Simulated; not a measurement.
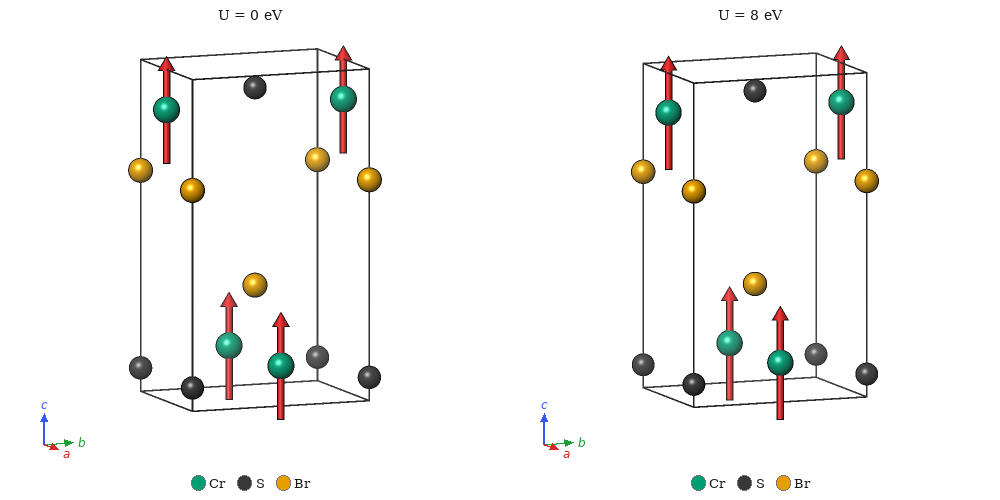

CrSBr, space group Pmmn (No. 59), a = 3.540 Å, b = 4.755 Å, c = 8.394 Å, α = 90.00°, β = 90.00°, γ = 90.00°. The run's cell of 6 atoms at the smallest and the largest U, with site moments above 0.25 μB as arrows (red up, blue down). The cell is a structure listed in the Materials Project.

One fixed geometry was run with a growing Hubbard U on Cr d. Alike in all runs: unnamed code; functional PBEsol; potentials built-in PAW; cutoff 420 eV; k mesh 8 × 6 × 3 on the run's cell of 6 atoms; occupations fermi-dirac, width 0.05 eV; collinear spin, ferromagnetic start; no spin-orbit coupling.

```tsv
U (eV)	gap (eV)	mean size of the moment on Cr (μB)	pressure (GPa)
0	0.30	2.71	-2.9
1	0.48	2.77	-2.1
2	0.58	2.84	-1.4
3	0.55	2.91	-0.5
4	0.46	2.98	0.3
5	?	?	?
6	0.22	3.15	2.2
8	metal	3.32	4.4
```

### Fill in the row that is left out.

At U = 5 eV the run gave a gap of 0.35 eV, 3.06 μB on Cr and a pressure of 1.2 GPa. A straight line between the neighbouring rows gives 0.34 eV and 3.07 μB, which is close.

Total energies at different U can't be compared. Each run keeps the state that it reached from its start, which need not be the lowest. Gaps are the least found on the k-mesh, which misses some points of high symmetry; where the band edges lie there, the true gap is smaller, at times by an eV.

Caveat: only a ferromagnetic start was run, and an antiferromagnetic order may lie lower in energy; gaps of a few tenths of an eV or less are fragile: at this level of theory the bands may already be inverted off the mesh, while measured gaps, where the compound is known, are often wider than semilocal functionals give.

Timing: 8 timed runs behind this (inputs of 6 atoms) took 46 s to 3.5 min of wall time each (median 52 s), on 2 threads of Arm Neoverse V2. Launch command: `dft run input.yaml --threads 2 --pin off --max-ram 5632MiB --backend cpu --events-out ev --progress --plain --runs-dir out`. The hosts were shared with other jobs. The program was a development build.
